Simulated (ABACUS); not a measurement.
# AlP: band-structure run

The run: band-structure run of AlP (F-43m, 2 atoms in the cell). Method and program: Kohn-Sham DFT of a periodic cell, TASK, SG15 ONCV 1.2 PBE, no spin polarisation (ABACUS 3.10.1).

The structure derives from an entry of the Crystallography Open Database. It belongs to a series of runs on one base structure; here: bands on the converged density.

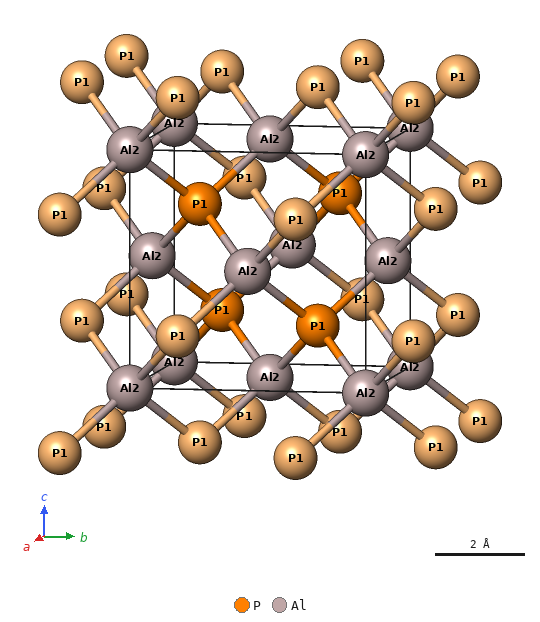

Fig. 1: The structure as given in the input (ball-and-stick view of the cell 4 times as large as that of the calculation, set on its symmetry axes, seen slightly off an axis; neighbours outside the cell are drawn fainter; atoms are numbered from 1 in the order of the input). Near neighbours in the crystal (not all of them lie inside the picture): P has 4 Al at 2.36 Å; Al has 4 P at 2.36 Å.

The input
```
INPUT_PARAMETERS
suffix              AlP
calculation         nscf
basis_type          pw
pseudo_dir          ./
symmetry            -1
dft_functional      MGGA_X_TASK+LDA_C_PW
ecutwfc             69.0
pseudo_rcut         10
nspin               1
nbands              18
ks_solver           dav
smearing_method     fd
smearing_sigma      0.00367493
scf_thr             1e-08
scf_nmax            100
mixing_type         broyden
mixing_beta         0.7
mixing_tau          1
init_chg            file
pw_diag_thr         1e-07
out_band            1
kpar                4
```

File STRU
```
ATOMIC_SPECIES
P 30.9738 P_ONCV_PBE-1.2.upf
Al 26.9815 Al_ONCV_PBE-1.2.upf

LATTICE_CONSTANT
1.8897261246

LATTICE_VECTORS
0.0000000000 2.7255000000 2.7255000000
2.7255000000 0.0000000000 2.7255000000
2.7255000000 2.7255000000 0.0000000000

ATOMIC_POSITIONS
Direct

P
0.0
1
0.7500000000 0.7500000000 0.7500000000 1 1 1

Al
0.0
1
0.0000000000 0.0000000000 0.0000000000 1 1 1
```

File KPT
```
K_POINTS
12
Line
0.00000000 0.00000000 0.00000000 10 // G
0.50000000 0.00000000 0.50000000 10 // X
0.50000000 0.25000000 0.75000000 10 // W
0.37500000 0.37500000 0.75000000 10 // K
0.00000000 0.00000000 0.00000000 10 // G
0.50000000 0.50000000 0.50000000 10 // L
0.62500000 0.25000000 0.62500000 10 // U
0.50000000 0.25000000 0.75000000 10 // W
0.50000000 0.50000000 0.50000000 10 // L
0.37500000 0.37500000 0.75000000 1 // K
0.62500000 0.25000000 0.62500000 10 // U
0.50000000 0.00000000 0.50000000 1 // X
```

Run on 4 threads of AMD EPYC (Zen 5), 16 GiB of memory available, shared host.

Command:
```bash
OMP_NUM_THREADS=1 mpirun -np 4 abacus > log
```

The program's output
```
ABACUS v3.10.1

               Atomic-orbital Based Ab-initio Computation at UStc

 ------------------------------------------------------------------------------------

 READING GENERAL INFORMATION
                           global_out_dir = OUT.AlP/
                           global_in_card = INPUT
                               pseudo_dir = ./
                              orbital_dir =
                                    DSIZE = 4
                                    GSIZE = 1

 READING UNITCELL INFORMATION
                                    ntype = 2
                  lattice constant (Bohr) = 1.88973
              lattice constant (Angstrom) = 1

 READING ATOM TYPE 1
                               atom label = P
                      L=0, number of zeta = 1
                      L=1, number of zeta = 1
                      L=2, number of zeta = 1
             number of atom for this type = 1

 READING ATOM TYPE 2
                               atom label = Al
                      L=0, number of zeta = 1
                      L=1, number of zeta = 1
                      L=2, number of zeta = 1
             number of atom for this type = 1

                        TOTAL ATOM NUMBER = 2
DIRECT COORDINATES
    atom                   x                   y                   z     mag                  vx                  vy                  vz
taud_P1            0.7500000000        0.7500000000        0.7500000000  0.0000        0.0000000000        0.0000000000        0.0000000000
taud_Al1            0.0000000000        0.0000000000        0.0000000000  0.0000        0.0000000000        0.0000000000        0.0000000000

                          Volume (Bohr^3) = 273.253
                             Volume (A^3) = 40.4919

 Lattice vectors: (Cartesian coordinate: in unit of a_0)
                   +0             +2.7255             +2.7255
              +2.7255                  +0             +2.7255
              +2.7255             +2.7255                  +0
 Reciprocal vectors: (Cartesian coordinate: in unit of 2 pi/a_0)
            -0.183453           +0.183453           +0.183453
            +0.183453           -0.183453           +0.183453
            +0.183453           +0.183453           -0.183453
 The esolver type has been set to : ksdft_pw

                PAO radial cut off (Bohr) = 10

 Read in pseudopotential file is P_ONCV_PBE-1.2.upf
                     pseudopotential type = NC
          exchange-correlation functional = PBE
                 nonlocal core correction = 0
                        valence electrons = 5
                                     lmax = 1
                           number of zeta = 0
                     number of projectors = 4
                           L of projector = 0
                           L of projector = 0
                           L of projector = 1
                           L of projector = 1
 XC functional updated to : MGGA_X_TASK+LDA_C_PW
          exchange-correlation functional = MGGA_X_TASK+LDA_C_PW
                PAO radial cut off (Bohr) = 10

 Read in pseudopotential file is Al_ONCV_PBE-1.2.upf
                     pseudopotential type = NC
          exchange-correlation functional = PBE
                 nonlocal core correction = 0
                        valence electrons = 11
                                     lmax = 1
                           number of zeta = 0
                     number of projectors = 4
                           L of projector = 0
                           L of projector = 0
                           L of projector = 1
                           L of projector = 1
 XC functional updated to : MGGA_X_TASK+LDA_C_PW
          exchange-correlation functional = MGGA_X_TASK+LDA_C_PW
     initial pseudo atomic orbital number = 0

 SETUP THE ELECTRONS NUMBER
             electron number of element P = 5
       total electron number of element P = 5
            electron number of element Al = 11
      total electron number of element Al = 11
            AUTOSET number of electrons:  = 16
                           occupied bands = 8
                                   NBANDS = 18
                                   NLOCAL = 18

%%%%%%%%%%%%%%%%%%%%%%%%%%%%%%%%%%%%%%%%%%%%%%%%%%%%%%%%%%%%%%%%%%%%%%%%%%%%%%%%%%%%%%%%%%%%%%%%%%%%%%%%%%
 Warning: the number of valence electrons in pseudopotential > 3 for Al: [Ne] 3s2 3p1
 Pseudopotentials with additional electrons can yield (more) accurate outcomes, but may be less efficient.
 If you're confident that your chosen pseudopotential is appropriate, you can safely ignore this warning.
%%%%%%%%%%%%%%%%%%%%%%%%%%%%%%%%%%%%%%%%%%%%%%%%%%%%%%%%%%%%%%%%%%%%%%%%%%%%%%%%%%%%%%%%%%%%%%%%%%%%%%%%%%

 SETUP THE PLANE WAVE BASIS
 energy cutoff for charge/potential (unit:Ry) = 276
            fft grid for charge/potential = [ 40, 40, 40 ]
                        fft grid division = [ 1, 1, 1 ]
        big fft grid for charge/potential = [ 40, 40, 40 ]
                                     nbxx = 64000
                                     nrxx = 64000

 SETUP PLANE WAVES FOR CHARGE/POTENTIAL
                    number of plane waves = 21187
                         number of sticks = 1015

 PARALLEL PW FOR CHARGE/POTENTIAL
     PROC   COLUMNS(POT)             PW
        1           1015          21187
 --------------- sum -------------------
        1           1015          21187
                            number of |g| = 250
                                  max |g| = 24.9046
                                  min |g| = 0

----------- Double Check Mixing Parameters Begin ------------
mixing_type: broyden
mixing_beta: 0.7
mixing_gg0: 1
mixing_gg0_min: 0.1
mixing_ndim: 8
----------- Double Check Mixing Parameters End ------------

 SETUP K-POINTS
                                    nspin = 1
                                   nkstot = 102
K-POINTS DIRECT COORDINATES
 KPOINTS    DIRECT_X    DIRECT_Y    DIRECT_Z  WEIGHT
       1  0.00000000  0.00000000  0.00000000  1.0000
       2  0.05000000  0.00000000  0.05000000  1.0000
       3  0.10000000  0.00000000  0.10000000  1.0000
       4  0.15000000  0.00000000  0.15000000  1.0000
       5  0.20000000  0.00000000  0.20000000  1.0000
       6  0.25000000  0.00000000  0.25000000  1.0000
       7  0.30000000  0.00000000  0.30000000  1.0000
       8  0.35000000  0.00000000  0.35000000  1.0000
       9  0.40000000  0.00000000  0.40000000  1.0000
      10  0.45000000  0.00000000  0.45000000  1.0000
      11  0.50000000  0.00000000  0.50000000  1.0000
      12  0.50000000  0.02500000  0.52500000  1.0000
      13  0.50000000  0.05000000  0.55000000  1.0000
      14  0.50000000  0.07500000  0.57500000  1.0000
      15  0.50000000  0.10000000  0.60000000  1.0000
      16  0.50000000  0.12500000  0.62500000  1.0000
      17  0.50000000  0.15000000  0.65000000  1.0000
      18  0.50000000  0.17500000  0.67500000  1.0000
      19  0.50000000  0.20000000  0.70000000  1.0000
      20  0.50000000  0.22500000  0.72500000  1.0000
      21  0.50000000  0.25000000  0.75000000  1.0000
      22  0.48750000  0.26250000  0.75000000  1.0000
      23  0.47500000  0.27500000  0.75000000  1.0000
      24  0.46250000  0.28750000  0.75000000  1.0000
      25  0.45000000  0.30000000  0.75000000  1.0000
      26  0.43750000  0.31250000  0.75000000  1.0000
      27  0.42500000  0.32500000  0.75000000  1.0000
      28  0.41250000  0.33750000  0.75000000  1.0000
      29  0.40000000  0.35000000  0.75000000  1.0000
      30  0.38750000  0.36250000  0.75000000  1.0000
[... 72 further k points ...]

           k-point number in this process = 26
       minimum distributed K point number = 25

[... K-POINTS CARTESIAN COORDINATES: 26 rows ...]

[... K-POINTS DIRECT COORDINATES: 26 rows ...]

 SETUP PLANE WAVES FOR WAVE FUNCTIONS
     energy cutoff for wavefunc (unit:Ry) = 69
              fft grid for wave functions = [ 40, 40, 40 ]
                    number of plane waves = 3383
                         number of sticks = 301

 PARALLEL PW FOR WAVE FUNCTIONS
     PROC   COLUMNS(POT)             PW
        1            301           3383
 --------------- sum -------------------
        1            301           3383

 SETUP NONLOCAL PSEUDOPOTENTIALS IN PLANE WAVE BASIS
 P non-local projectors:
 projector 1 L=0
 projector 2 L=0
 projector 3 L=1
 projector 4 L=1
 Al non-local projectors:
 projector 1 L=0
 projector 2 L=0
 projector 3 L=1
 projector 4 L=1
      TOTAL NUMBER OF NONLOCAL PROJECTORS = 16

 Init Non-Local PseudoPotential table :
 Init Non-Local-Pseudopotential done.

                                     npwx = 2689

 -------------------------------------------
 NONSELF-CONSISTENT
 -------------------------------------------
                                 init_chg = file
 try to read charge from file
 Read in the charge density: OUT.AlP//AlP-CHARGE-DENSITY.restart
 try to read kinetic energy density from file
 Read in the kinetic energy density: OUT.AlP//AlP-TAU-DENSITY.restart

 PW ALGORITHM --------------- ION=   1  ELEC=   1--------------------------------
 k(1/102) Iter steps (avg)=13 threshold=1e-07
 k(2/102) Iter steps (avg)=13 threshold=1e-07
 k(3/102) Iter steps (avg)=13 threshold=1e-07
 k(4/102) Iter steps (avg)=13 threshold=1e-07
 k(5/102) Iter steps (avg)=14 threshold=1e-07
 k(6/102) Iter steps (avg)=15 threshold=1e-07
 k(7/102) Iter steps (avg)=19 threshold=1e-07
 k(8/102) Iter steps (avg)=27 threshold=1e-07
 k(9/102) Iter steps (avg)=21 threshold=1e-07
 k(10/102) Iter steps (avg)=19 threshold=1e-07
 k(11/102) Iter steps (avg)=16 threshold=1e-07
 k(12/102) Iter steps (avg)=16 threshold=1e-07
 k(13/102) Iter steps (avg)=18 threshold=1e-07
 k(14/102) Iter steps (avg)=19 threshold=1e-07
 k(15/102) Iter steps (avg)=21 threshold=1e-07
 k(16/102) Iter steps (avg)=27 threshold=1e-07
 k(17/102) Iter steps (avg)=20 threshold=1e-07
 k(18/102) Iter steps (avg)=21 threshold=1e-07
 k(19/102) Iter steps (avg)=26 threshold=1e-07
 k(20/102) Iter steps (avg)=22 threshold=1e-07
 k(21/102) Iter steps (avg)=21 threshold=1e-07
 k(22/102) Iter steps (avg)=17 threshold=1e-07
 k(23/102) Iter steps (avg)=26 threshold=1e-07
 k(24/102) Iter steps (avg)=27 threshold=1e-07
 k(25/102) Iter steps (avg)=25 threshold=1e-07
 k(26/102) Iter steps (avg)=33 threshold=1e-07
[... levels at 26 k points of this process ...]

 Density error is 0.00000000000
                          Error Threshold = 1.00000000000e-07
----------------------------------------------------------
     Energy           Rydberg                 eV
----------------------------------------------------------
 E_KohnSham     -150.1306949229      -2042.6328956514
 E_KS(sigma->0) -150.1306949229      -2042.6328956514
 E_Harris       -150.1306949229      -2042.6328956514
 E_band         -39.9405849846       -543.4195372435
 E_one_elec     -102.4817959306      -1394.3363659289
 E_Hartree      43.3389804077        589.6570790548
 E_xc           -17.4406133907       -237.2917187292
 E_Ewald        -73.5472660093       -1000.6618900481
 E_entropy(-TS) -0.0000000000        -0.0000000000
 E_descf        0.0000000000         0.0000000000
 E_exx          0.0000000000         0.0000000000
 E_Fermi        0.7454857968         10.1428546141
----------------------------------------------------------

 charge density convergence is achieved
 final etot is -2042.6328957 eV
 EFERMI = 10.142854614 eV

 STATE ENERGY(eV) AND OCCUPATIONS    NSPIN == 1
 1/26 kpoint (Cartesian) = 0.0000 0.0000 0.0000 (2685 pws)
       1       -103.660      0.0196078
       2       -60.8587      0.0196078
       3       -60.8587      0.0196078
       4       -60.8587      0.0196078
       5       -5.16451      0.0196078
       6        8.85746      0.0196078
       7        8.85746      0.0196078
       8        8.85746      0.0196078
       9        14.7929    7.99413e-43
      10        16.1223    2.26785e-54
      11        16.1223    2.26785e-54
      12        16.1223    2.26785e-54
      13        19.7689    4.80590e-86
      14        19.7689    4.80590e-86
      15        24.1344        0.00000
      16        25.3267        0.00000
      17        25.3267        0.00000
      18        25.3267        0.00000

 2/26 kpoint (Cartesian) = 0.0000 0.018345 0.0000 (2689 pws)
       1       -103.660      0.0196078
       2       -60.8588      0.0196078
       3       -60.8588      0.0196078
       4       -60.8588      0.0196078
       5       -5.11818      0.0196078
       6        8.65136      0.0196078
       7        8.76894      0.0196078
       8        8.76894      0.0196078
       9        15.0241    7.84635e-45
      10        15.9846    3.55937e-53
      11        16.2775    1.01774e-55
      12        16.2775    1.01774e-55
      13        19.4200    5.15766e-83
      14        19.8289    1.44638e-86
      15        24.3744        0.00000
      16        25.4159        0.00000
      17        25.4159        0.00000
      18        25.5050        0.00000

 3/26 kpoint (Cartesian) = 0.0000 0.036691 0.0000 (2685 pws)
       1       -103.660      0.0196078
       2       -60.8588      0.0196078
       3       -60.8588      0.0196078
       4       -60.8588      0.0196078
       5       -4.98025      0.0196078
       6        8.11736      0.0196078
       7        8.52874      0.0196078
       8        8.52874      0.0196078
       9        15.5090    4.81520e-49
      10        15.6769    1.67762e-50
      11        16.7168    1.55508e-59
      12        16.7168    1.55508e-59
      13        18.6576    2.16087e-76
      14        20.0089    3.95567e-88
      15        25.0463        0.00000
      16        25.6815        0.00000
      17        25.6815        0.00000
      18        25.9143        0.00000

 4/26 kpoint (Cartesian) = 0.0000 0.055036 0.0000 (2665 pws)
       1       -103.660      0.0196078
       2       -60.8589      0.0196078
       3       -60.8588      0.0196078
       4       -60.8588      0.0196078
       5       -4.75420      0.0196078
       6        7.40299      0.0196078
       7        8.19403      0.0196078
       8        8.19403      0.0196078
       9        15.0762    2.76486e-45
      10        15.9273    1.12015e-52
      11        17.3787    2.77092e-65
      12        17.3787    2.77092e-65
      13        18.2103    1.65886e-72
      14        20.3074        0.00000
      15        26.0383        0.00000
      16        26.1144        0.00000
      17        26.1144        0.00000
      18        26.4392        0.00000

 5/26 kpoint (Cartesian) = 0.0000 0.073381 0.0000 (2650 pws)
       1       -103.660      0.0196078
       2       -60.8590      0.0196078
       3       -60.8588      0.0196078
       4       -60.8588      0.0196078
       5       -4.44696      0.0196078
       6        6.61068      0.0196078
       7        7.82291      0.0196078
       8        7.82291      0.0196078
       9        14.4763    4.49158e-40
      10        15.4311    2.28510e-48
      11        18.1997    2.05067e-72
      12        18.1997    2.05067e-72
      13        18.8148    9.30788e-78
      14        20.7228        0.00000
      15        26.6876        0.00000
      16        26.6876        0.00000
      17        26.9755        0.00000
      18        27.3481        0.00000

 6/26 kpoint (Cartesian) = 0.0000 0.091726 0.0000 (2650 pws)
       1       -103.660      0.0196078
       2       -60.8591      0.0196078
       3       -60.8589      0.0196078
       4       -60.8589      0.0196078
       5       -4.06973      0.0196078
       6        5.79702      0.0196078
       7        7.45959      0.0196078
       8        7.45959      0.0196078
       9        13.8041    3.10099e-34
      10        14.6801    7.62747e-42
      11        19.1292    1.73020e-80
      12        19.1292    1.73020e-80
      13        19.9833    6.59758e-88
      14        21.2513        0.00000
      15        27.3231        0.00000
      16        27.3231        0.00000
      17        27.7081        0.00000
      18        28.7316        0.00000

[... levels at 20 further k points ...]

 --------------------------------------------
 !FINAL_ETOT_IS -2042.632895651359 eV
 --------------------------------------------

 Output bands in file: OUT.AlP/BANDS_1.dat
```

Standard output
```
ABACUS v3.10.1

               Atomic-orbital Based Ab-initio Computation at UStc

 dft_functional readin is: MGGA_X_TASK+LDA_C_PW
 dft_functional in pseudopot file is: PBE
 Please make sure this is what you need
 dft_functional readin is: MGGA_X_TASK+LDA_C_PW
 dft_functional in pseudopot file is: PBE
 Please make sure this is what you need

%%%%%%%%%%%%%%%%%%%%%%%%%%%%%%%%%%%%%%%%%%%%%%%%%%%%%%%%%%%%%%%%%%%%%%%%%%%%%%%%%%%%%%%%%%%%%%%%%%%%%%%%%
 Warning: the number of valence electrons in pseudopotential > 3 for Al: [Ne] 3s2 3p1
 Pseudopotentials with additional electrons can yield (more) accurate outcomes, but may be less efficient.
 If you're confident that your chosen pseudopotential is appropriate, you can safely ignore this warning.
%%%%%%%%%%%%%%%%%%%%%%%%%%%%%%%%%%%%%%%%%%%%%%%%%%%%%%%%%%%%%%%%%%%%%%%%%%%%%%%%%%%%%%%%%%%%%%%%%%%%%%%%%

 UNIFORM GRID DIM        : 40 * 40 * 40
 UNIFORM GRID DIM(BIG)   : 40 * 40 * 40
func,idMGGA_X_TASK 707
func,idLDA_C_PW 12
 ---------------------------------------------------------
 ---------------------------------------------------------
 SPIN    KPOINTS         PROCESSORS  THREADS
 1       102             4           4
 ---------------------------------------------------------
 Use plane wave basis
 ---------------------------------------------------------
 ELEMENT NATOM       XC
 P       1
 Al      1
 ---------------------------------------------------------
 Initial plane wave basis and FFT box
 ---------------------------------------------------------
 -------------------------------------------
 NONSELF-CONSISTENT :
 -------------------------------------------
 START CHARGE      : file
 ITER       ETOT/eV          EDIFF/eV         DRHO         DKIN     TIME/s
 DA1     -2.04263290e+03   0.00000000e+00   0.0000e+00   0.0000e+00  15.61
```

Results in brief

| quantity | value |
| --- | --- |
| outcome | converged |
| space group (tolerance 0.01 Å) | F-43m (216) |
| electrons treated | 16 |
| Fermi energy of the self-consistent step | 10.370 eV |
| gap on the band path | 2.67 eV |
| wall time | 16 s (CPU time 63 s) |
| peak memory | 0.36 GiB |
